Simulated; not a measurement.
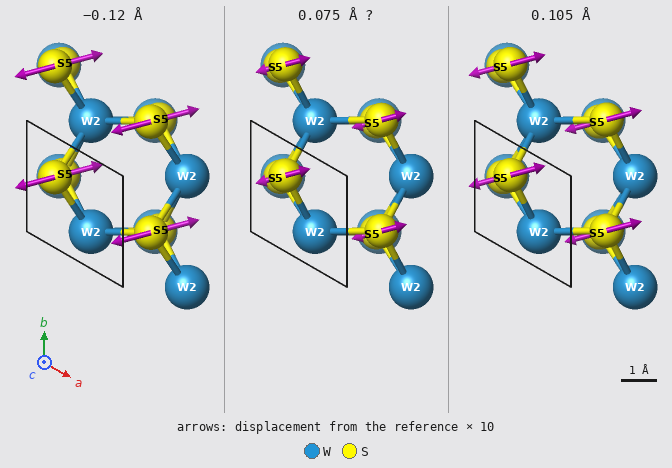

A scan of crystalline WS$_{2}$ (P6_3/mmc): a normal mode at the zone centre (one arbitrary combination within a set of 4 degenerate modes) is frozen in with the cell fixed, the amplitude being the largest displacement of an atom. Style: ball-and-stick. Shown: the cell of the calculation, repeated 2 × 2 × 1 with one cell outlined, along the c axis. Purple arrows: displacements from the reference.

These are results of DFT PBE, scalar-relativistic, plane waves, PAW, not measurements. Set-up: plane-wave cutoff 420 eV; k-point mesh 12 × 12 × 2; occupations gaussian; smearing width 0.05 eV; no spin polarisation. Energies (free energies at the smearing named) are counted from the relaxed crystal.

```
largest displacement (Å)  energy change (meV/cell)
                  −0.120                     139.2
                  −0.060                      34.8
                   0.000                       0.0
                   0.015                       2.2
                   0.030                       8.7
                   0.045                      19.6
                   0.075                         ?
                   0.090                      78.4
                   0.105                     106.6
```

> Fill in the missing row.

A straight line between the two neighbours gives 58.8 meV/cell. A cubic through the four nearest rows (0.030, 0.045, 0.090, 0.105) gives, with Lagrange weights, (−0.2000)(8.7) + (0.5000)(19.6) + (1.0000)(78.4) + (−0.3000)(106.6) = 54.5 meV/cell. The calculation gives 54.4 meV/cell, so the cubic is 0.1 meV/cell too high and the straight line 4.4 meV/cell too high, as the curve bends upwards here.

The whole profile:

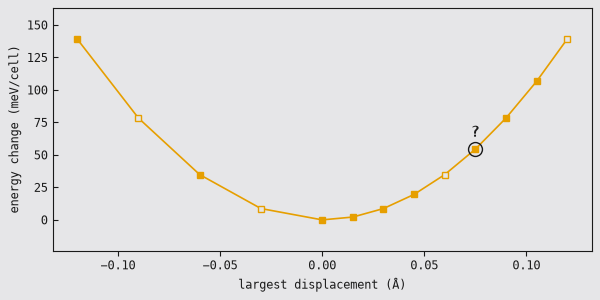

Limits of the set-up: without a dispersion correction the spacing of layers or molecules that only dispersion holds together is unreliable.

Wall time of the runs, where recorded: PBE single point (9 runs, 6 atoms), 11 to 16 s each; PBE phonon run, 1.8 min. They ran on 2 threads of Intel Xeon 6975P-C (Granite Rapids) or Intel Xeon at 2.5 GHz (Skylake/Cascade Lake). Launch command: `dft run input.yaml --threads 2 --pin off --max-ram 5120MiB --backend cpu --events-out ev --progress --plain --runs-dir out`. Each time covers all that its run computed. The hosts were shared, so the times are rough. The program was a development build.
